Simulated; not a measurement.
Consider MnGa₆.

Space group Cmcm; computed without spin polarisation. The cell comes from a database of computed structures, not from a measurement.

```cif
data_structure
_symmetry_space_group_name_H-M 'P 1'
_symmetry_Int_Tables_number 1
_cell_length_a 7.6030
_cell_length_b 6.5599
_cell_length_c 8.9112
_cell_angle_alpha 90.000
_cell_angle_beta 90.000
_cell_angle_gamma 90.000
_cell_volume 444.45
loop_
_atom_site_label
_atom_site_type_symbol
_atom_site_fract_x
_atom_site_fract_y
_atom_site_fract_z
_atom_site_occupancy
Mn1 Mn 0.00000 0.44728 0.25000 1
Mn2 Mn 0.50000 0.94728 0.25000 1
Mn3 Mn 0.00000 0.55272 0.75000 1
Mn4 Mn 0.50000 0.05272 0.75000 1
Ga1 Ga 0.17353 0.50000 0.50000 1
Ga2 Ga 0.67353 0.00000 0.50000 1
Ga3 Ga 0.17353 0.50000 0.00000 1
Ga4 Ga 0.67353 0.00000 0.00000 1
Ga5 Ga 0.32647 0.00000 0.50000 1
Ga6 Ga 0.82647 0.50000 0.50000 1
Ga7 Ga 0.32647 0.00000 0.00000 1
Ga8 Ga 0.82647 0.50000 0.00000 1
Ga9 Ga 0.00000 0.13170 0.40037 1
Ga10 Ga 0.50000 0.63170 0.40037 1
Ga11 Ga 0.00000 0.86829 0.59963 1
Ga12 Ga 0.50000 0.36830 0.59963 1
Ga13 Ga 0.00000 0.13170 0.09963 1
Ga14 Ga 0.50000 0.63170 0.09963 1
Ga15 Ga 0.00000 0.86829 0.90037 1
Ga16 Ga 0.50000 0.36830 0.90037 1
Ga17 Ga 0.17951 0.77894 0.25000 1
Ga18 Ga 0.67951 0.27894 0.25000 1
Ga19 Ga 0.17951 0.22106 0.75000 1
Ga20 Ga 0.67951 0.72106 0.75000 1
Ga21 Ga 0.32049 0.72106 0.75000 1
Ga22 Ga 0.82049 0.22106 0.75000 1
Ga23 Ga 0.32049 0.27893 0.25000 1
Ga24 Ga 0.82049 0.77894 0.25000 1
```

Computed with DFT PBE, scalar-relativistic, plane waves, PAW.

Question: What makes up the frontier states of this crystal?

Answer: The calculation finds no gap at the Fermi level.
The states at the Fermi level: Mn 3d (45 %), Ga 4p (35 %) and Ga 4s (15 %) by Löwdin projection on a minimal orbital set; in space Ga about 55 % and Mn about 45 %.

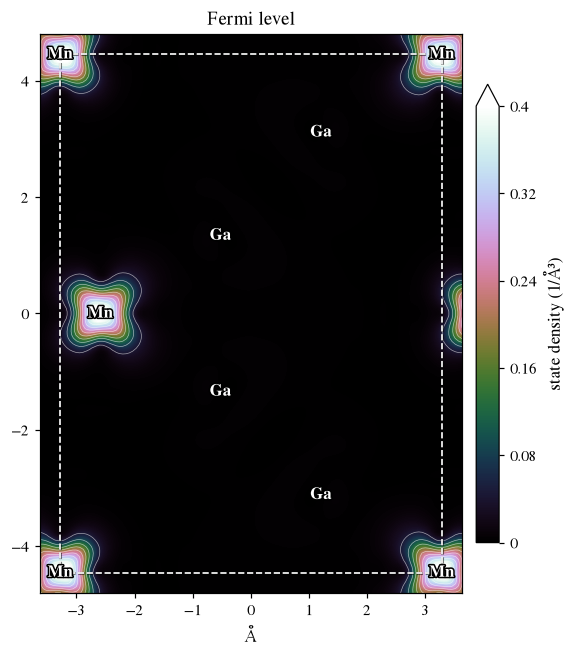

Computed densities of these states (window −0.25 to +0.25 eV about the Fermi level) on the (100) plane of the conventional cell.

The plotted fields are those of the smooth pseudo-waves, so they aren't physical inside the PAW spheres.

Cost of the run: 73 s on 4 threads of Arm Neoverse N1 (shared host), peak memory 1.5 GiB.
